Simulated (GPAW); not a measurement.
System: SiO$_{2}$, space group P4_32_12 (No. 96), 12 atoms in the cell.

Space group P4_32_12 (No. 96). a = 4.976 Å, b = 4.976 Å, c = 6.901 Å, α = 90.00°, β = 90.00°, γ = 90.00°
| atom | site | symmetry | x | y | z |
| --- | --- | --- | --- | --- | --- |
| Si | 4a | ..2 | 0.8032 | 0.8032 | 0.5000 |
| O | 8b | 1 | 0.7618 | 0.1104 | 0.4320 |

Level of theory: r2SCAN, GPAW PAW data sets (gpaw-data 1.2.1), no spin polarisation, no spin-orbit coupling, 4×4×3 k mesh, 800 eV cutoff; code GPAW.

Predict the main features of the band structure. The path is Γ–X–M–Γ–Z–R–A–Z|X–R|M–A.

The material is gapped. The gap along this path is 6.42 eV and direct: both edges lie at Γ. The top valence level at Γ is a single band, not degenerate (spin aside). The top valence band spans 0.6 eV and the lowest conduction band 3.6 eV. The direct gaps are 9.04 eV at X, 8.10 eV at Z and 9.20 eV at R.

The PAW data sets were made with another functional. LDA, GGA and most meta-GGA functionals understate gaps. The cell is at 3 GPa in this functional. The usual form of SiO2 is α-quartz.

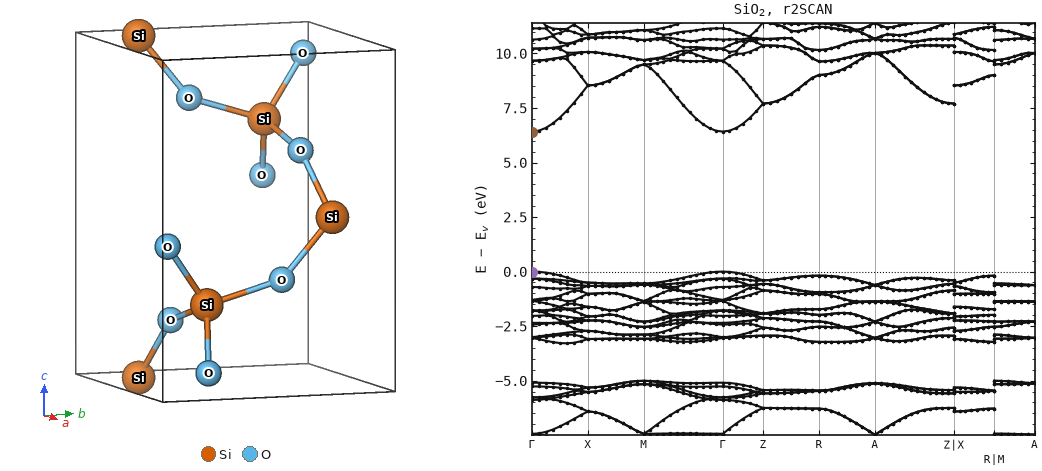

Band structure, beside the structure. Energies are counted from the top of the valence band.

Cost: the r2SCAN band structure behind this (12 atoms in its input) needed 32 min of wall time on one thread of Arm Neoverse V2. The host was shared with other jobs.
